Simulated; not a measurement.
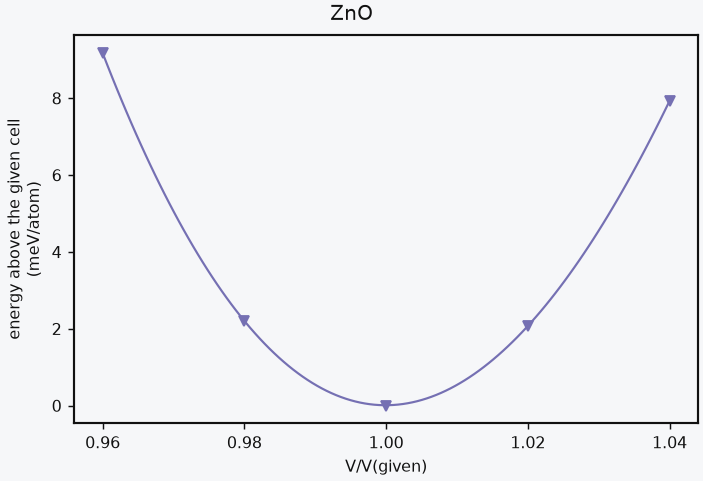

The plot gives the computed energy above the given cell against V/V(given) for ZnO, space group P6_3mc (No. 186).

The given structure:
```cif
data_structure
_symmetry_space_group_name_H-M 'P 1'
_symmetry_Int_Tables_number 1
_cell_length_a 3.2300
_cell_length_b 3.2300
_cell_length_c 5.2144
_cell_angle_alpha 90.000
_cell_angle_beta 90.000
_cell_angle_gamma 120.000
_cell_volume 47.11
loop_
_atom_site_label
_atom_site_type_symbol
_atom_site_fract_x
_atom_site_fract_y
_atom_site_fract_z
_atom_site_occupancy
Zn1 Zn 0.33333 0.66667 0.00159 1
Zn2 Zn 0.66667 0.33333 0.50159 1
O1 O 0.33333 0.66667 0.38051 1
O2 O 0.66667 0.33333 0.88051 1
```

Calculation: plane-wave density functional theory, PAW datasets, Gaussian smearing 0.05 eV: equation of state, the given cell scaled in volume with shape and atoms relaxed at each volume (as far as symmetry leaves them free); third-order Birch-Murnaghan fit. Level: PBEsol, no spin polarisation.

```csv
setting,value
PAW set,soft_2
wave cutoff,420 eV
k mesh,12×12×6
```

V(given) is 11.78 Å³/atom.

From this curve and the settings, what does the calculation give for the pressure and gap on the k mesh at the same points?

The pressure falls from 6.5 GPa at V/V(given) 0.96 to −5.2 GPa at 1.04, and changes sign near 1.00. The gap on the k mesh stays open and runs from 0.760 eV at V/V(given) 0.96 to 0.650 eV at 1.04.

```
V/V(given)  pressure (GPa)  gap on the k mesh (eV)
      0.96             6.5                   0.760
      0.98             3.1                   0.732
      1.00             0.0                   0.704
      1.02            -2.7                   0.676
      1.04            -5.2                   0.650
```

Wall time of the runs with 4 atoms in the input, where recorded: PBEsol fixed-volume relaxation (4 runs), 7.2 to 7.6 s each; PBEsol single point, 19 s. They ran on 4 threads (processor not recorded). The times give a sense of scale, and aren't a controlled comparison. The program was a development build.
